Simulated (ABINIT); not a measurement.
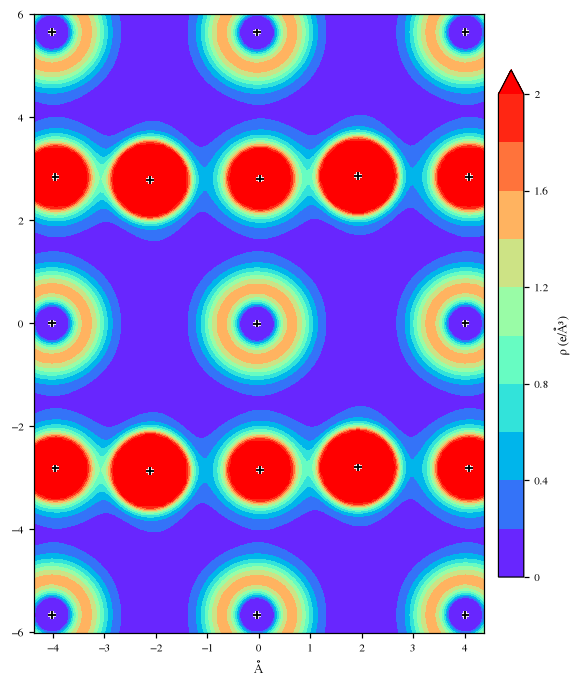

The valence electron density on a plane through atoms (crosses mark nuclei in the plane).

Theory: Kohn-Sham DFT of a periodic cell, PBE, JTH PAW PBE v2.0 in ABINIT.

Candidates:
A. V, a = 4.51 Å, b = 2.60 Å, c = 4.72 Å, α = 90.00°, β = 90.00°, γ = 90.00°. Space group P-1; a structure from a database of computed crystals, not necessarily the ambient phase; spin-polarised.
B. TiO₂, a = 2.96 Å, b = 4.60 Å, c = 4.60 Å, α = 90.00°, β = 90.00°, γ = 90.00°. Space group P1; a structure from a database of computed crystals, not necessarily the ambient phase; not relaxed (largest force 0.8 eV/Å); computed pressure about 4 GPa in this cell.
C. BaTiO₃, a = 4.00 Å, b = 4.00 Å, c = 8.04 Å, α = 90.00°, β = 90.00°, γ = 90.00°. Space group P1; not relaxed (largest force 1.0 eV/Å); computed pressure about 4 GPa in this cell.

Which candidate gave the map?

Answer. Candidate C: BaTiO₃ on the (11̄0) plane of the conventional cell, which holds Ba, Ti and O. Ti–O (1.84 Å): the density is about 1 e/Å³ at the midpoint. Ti–O (1.90 Å): the density is about 0.84 e/Å³ at the midpoint.

Cost: 3 timed runs behind this (PBE single point; inputs of 2 to 10 atoms) took 4.1 to 13 min of wall time each, on 1 to 4 threads or MPI ranks of various Arm Neoverse and Intel Xeon processors. Launch command of the longest: `mpirun --bind-to none -np 4 abinit run.abi > log 2>&1`. The hosts were shared, so the times are rough.
